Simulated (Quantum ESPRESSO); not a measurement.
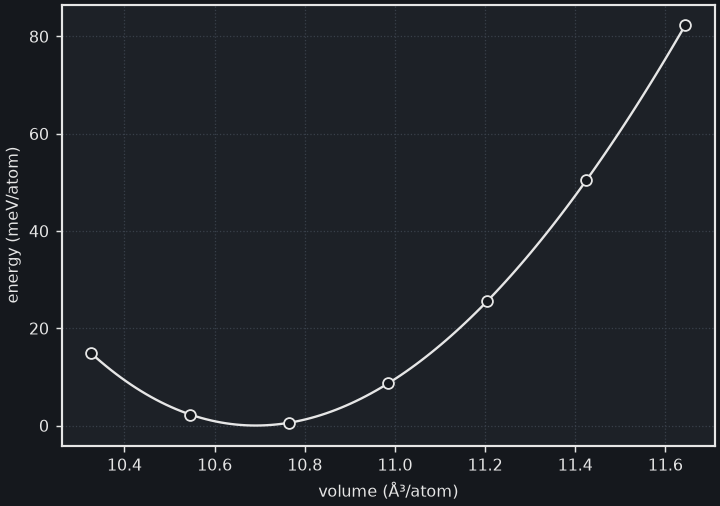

The figure shows the energy against volume.

Calculation (Quantum ESPRESSO 7.5): plane-wave DFT, no spin polarisation; energies at scaled volumes of the given cell, shape and fractions fixed, counted from the fit's minimum, third-order Birch-Murnaghan fit. Level: LDA.

Question: For which of these solids was it computed?
A. SnSb, R-3m (No. 166)
B. TaC, Fm-3m (No. 225)
C. HfS₂, P-3m1 (No. 164)

Answer: B, TaC: energy from 0.58 meV/atom to 82.42 meV/atom, V0 10.69 Å³/atom, B0 360 GPa. The others give: HfS₂, energy from 0.00 meV/atom to 66.82 meV/atom, V0 22.22 Å³/atom, B0 104 GPa; SnSb, energy from −0.01 meV/atom to 48.43 meV/atom, V0 27.53 Å³/atom, B0 62 GPa.

For HfS₂, limits of the calculation: the atomic fractions, and in a volume scan the shape, are frozen while scaling, which makes layered, chain and framework solids too stiff.

For SnSb, limits of the calculation: the atomic fractions, and in a volume scan the shape, are frozen while scaling, which makes layered, chain and framework solids too stiff.

Cost: 3 timed runs behind this (LDA equation of state; inputs of 2 to 3 atoms) took 81 s to 11 min of wall time each, on one thread of Arm Neoverse V1 or Intel Xeon 6975P-C (Granite Rapids). Launch command: `OMP_NUM_THREADS=1 pw.x -in pw.in > pw.out`. The hosts were shared with other jobs, which can slow a run.
